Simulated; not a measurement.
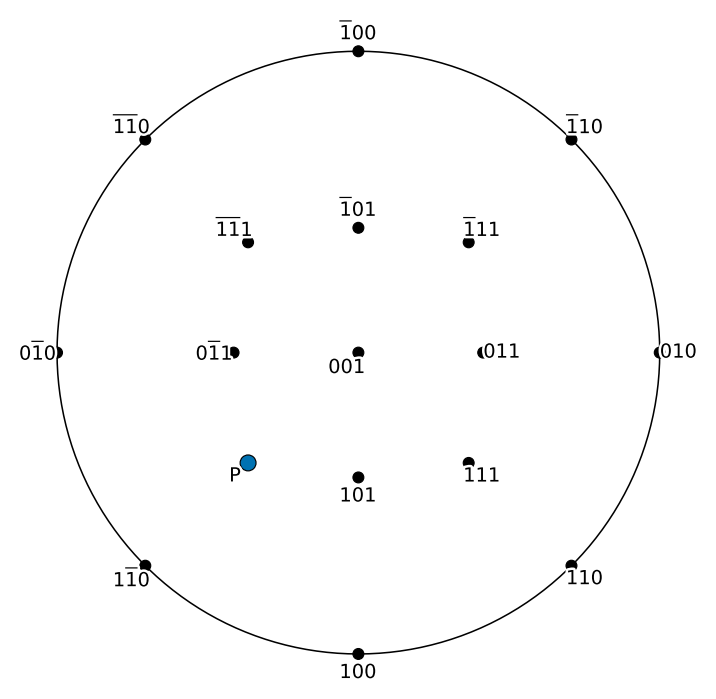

For AlSb, a calculation's input that goes back to an entry of the Crystallography Open Database (an earlier step may have relaxed or displaced it): stereographic projection of plane normals (upper hemisphere) centred on (0 0 1). Geometry calculated from the standardised cell; symmetry tolerance 0.002 Å.

a = 6.126 Å, b = 6.126 Å, c = 6.126 Å, α = 90.00°, β = 90.00°, γ = 90.00°.

**Index the pole marked P.**

P is (1 −1 1), 54.7° from the centre.

**What is the angle between the normals of (−1 −1 0) and (0 1 0), and what are their d_hkl = 1/|g|?**

135.0°; d = 4.332 Å and 6.126 Å.

Time and hardware: the calculation behind this (4 atoms in its input) took 51 s of wall time on 2 threads of Arm Neoverse V2, with a peak memory of 0.42 GiB. The host was shared, and the program was a development build.
